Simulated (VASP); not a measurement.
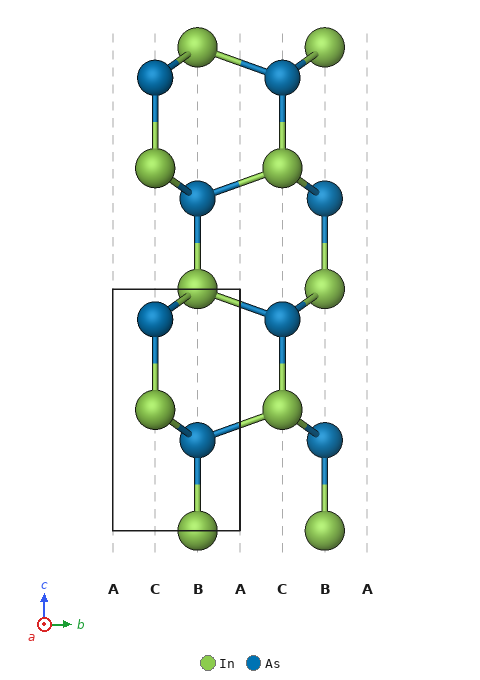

The picture looks along a close-packed row of the hexagonal mesh; c points upwards. The dashed lines mark the three columns A (0, 0), B (1/3, 2/3) and C (2/3, 1/3). The sequence starts with the first layer at or above the cell's origin.

InAs. Coordinates: the geometry relaxed with VASP Kohn-Sham DFT of a periodic cell, revPBE with D3(BJ), VASP PAW PBE potentials, recommended in VASP.

Question: Give the sequence of layers in one repeat, with element and column.

Answer: In(B) – As(B) – In(C) – As(C) (four layers in 7.07 Å).

Question: How are the As layers alone stacked?

Answer: As layers alone: BC, the hexagonal close-packed type.

Question: Which positions between or in the As layers do the other atoms fill?

Answer: In: two tetrahedral sites in each hexagonal cell.

Question: What short polytype symbol fits?

Answer: Polytype symbol 2H, the symbol of a tetrahedral polytype (number of double layers in the repeat and lattice).

The revPBE+D3(BJ) cell relaxation behind this (4 atoms in its input) took 2.5 min of wall time on one MPI rank of AMD EPYC 9R45 (Zen 5). Launch command: `mpirun -np 1 vasp_std > vasp.out`. The host was shared with other jobs, which can slow a run.
